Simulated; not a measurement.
System: ZrB.

Input

```
crystal:
  lattice:
    - [0.0, 2.4153850465, 2.5924327704]
    - [2.3025865648, 0.0, 2.5924327704]
    - [2.3025865648, 2.4153850465, 0.0]
  atoms:
    - { symbol: Zr, position: [0.0, 0.0, 0.0] }
    - { symbol: B, position: [0.5, 0.5, 0.5] }
basis:
  ecutwfc: 520.0
kpoints:
  mp_grid: { grid: [16, 16, 16] }
hamiltonian:
  xc: lda
scf:
  occupations: { method: gaussian, width: 0.15 }
output:
  forces: true
  stress: true
  eigenvalues: true
  write_density: true
  write_potential: true
  elf: true
  volumetric_format: npy
```

Run with:

```sh
dft run input.yaml --threads 1 --pin off --max-ram 2048MiB --backend cpu --events-out ev --progress --plain --runs-dir out
```

Below, planes, directions and counts refer to the conventional cell (a = 4.61 Å, b = 4.83 Å, c = 5.18 Å, α = 90.00°, β = 90.00°, γ = 90.00°).

Space group Fmmm; changed on purpose from its base cell (normal strain along x -0.0467, normal strain along z +0.0733); computed without spin polarisation.

These are results of DFT LDA, scalar-relativistic, plane waves, PAW, not measurements.

Q: What can the converged valence pseudo-density and electron localisation function tell about the bonding?

A: Zr–B (2.30 Å): ρ is about 0.5 e/Å³ halfway; the ELF peaks at about 0.70 in the valence shell of B, 0.7 Å from its nucleus, and drops to about 0.30 between the two atoms.
Zr–B (2.42 Å): ρ is about 0.4 e/Å³ halfway; the ELF peaks at about 0.75 in the valence shell of B, 0.8 Å from its nucleus, and is about 0.25 at the midpoint.

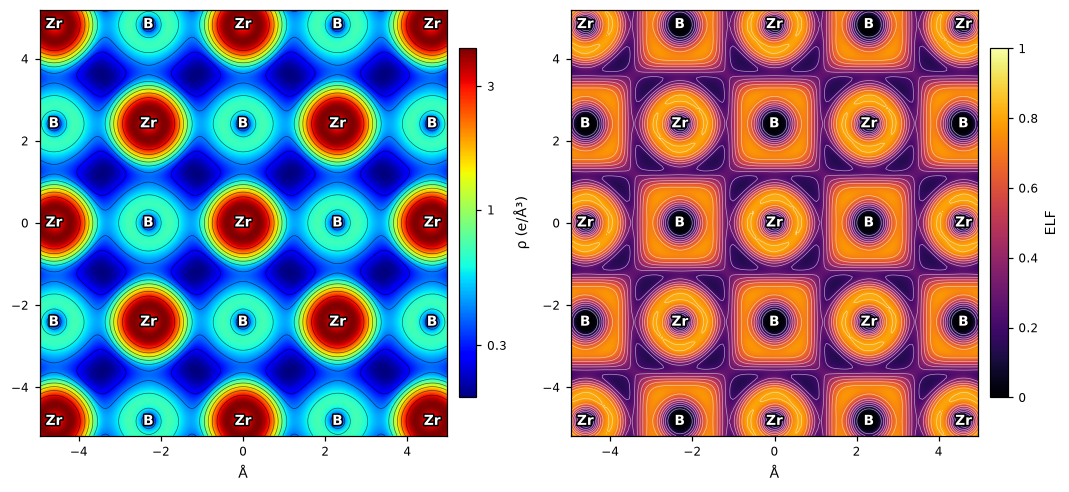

Computed valence pseudo-density and electron localisation function on the (001) plane of the conventional cell, in this order. 

In a PAW calculation such maps are meaningful between the atoms, not at the nuclei.

The LDA single point behind this (2 atoms in its input) took 21 s of wall time on one thread of Arm Neoverse V1, with a peak memory of 0.52 GiB. The host was shared, and the program was a development build.
